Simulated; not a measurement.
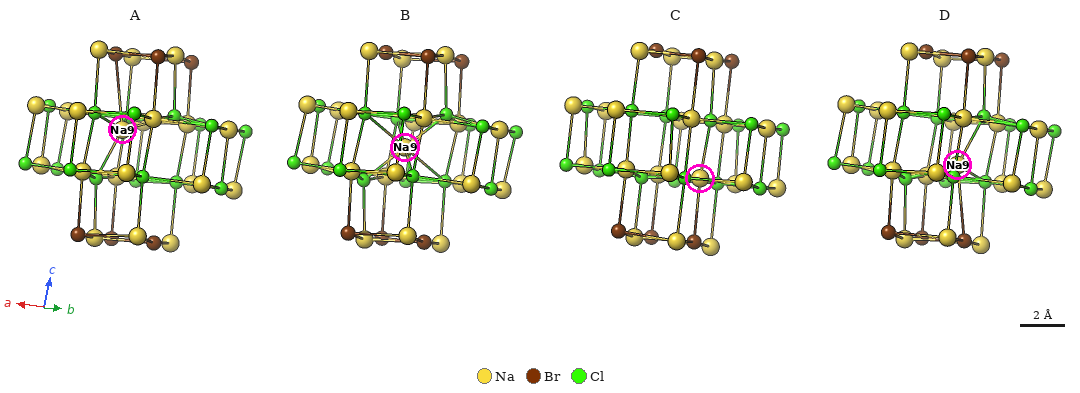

4 geometries from a converged minimum-energy path of a defect cell of composition Na$_{11}$Br$_{4}$Cl$_{8}$ (cell charge −1) with a Na vacancy (23 atoms in the cell), shuffled. The picture is a ball-and-stick view of the atoms within 6.1 Å of the middle of the path, seen from a free direction. The moving atom is ringed, with any periodic copies. Bonds to atoms that aren't drawn are left out.

Level of theory: DFT PBEsol, scalar-relativistic, plane waves, PAW. Settings: plane-wave cutoff 420 eV; k-point mesh 4 × 4 × 2; Gaussian smearing 0.05 eV; 3 movable images; climbing image from the first iteration; force threshold 0.05 eV/Å; iteration limit 60.

Q: Which frame is the top of the path?

A: B. In order along the path, whose images run from 0 to 4: C (image 0, 0.00 eV), D (image 1, +0.25 eV), B (image 2, +0.54 eV), A (image 3, +0.25 eV). It is a vacancy jump: a nearby atom moves into the empty site and leaves its own site empty. A Na atom travels furthest, 3.77 Å from end to end, along [2 −1 2], on a straight line. At the highest image its nearest neighbour (Cl) is 2.49 Å away, against 2.72 Å at the start, and the surrounding atoms stand up to 0.39 Å off the mean of their end positions.

Limits of the set-up: the periodic images lie only 8.1 Å apart, so the values are limited by the cell's size; the cell is charged, on a uniform background, and energies carry no finite-size correction.

The run took 3.1 min on 4 threads of AMD EPYC 9R45 96-Core Processor (Zen 5), with other jobs on the host, peak memory 4.3 GiB.
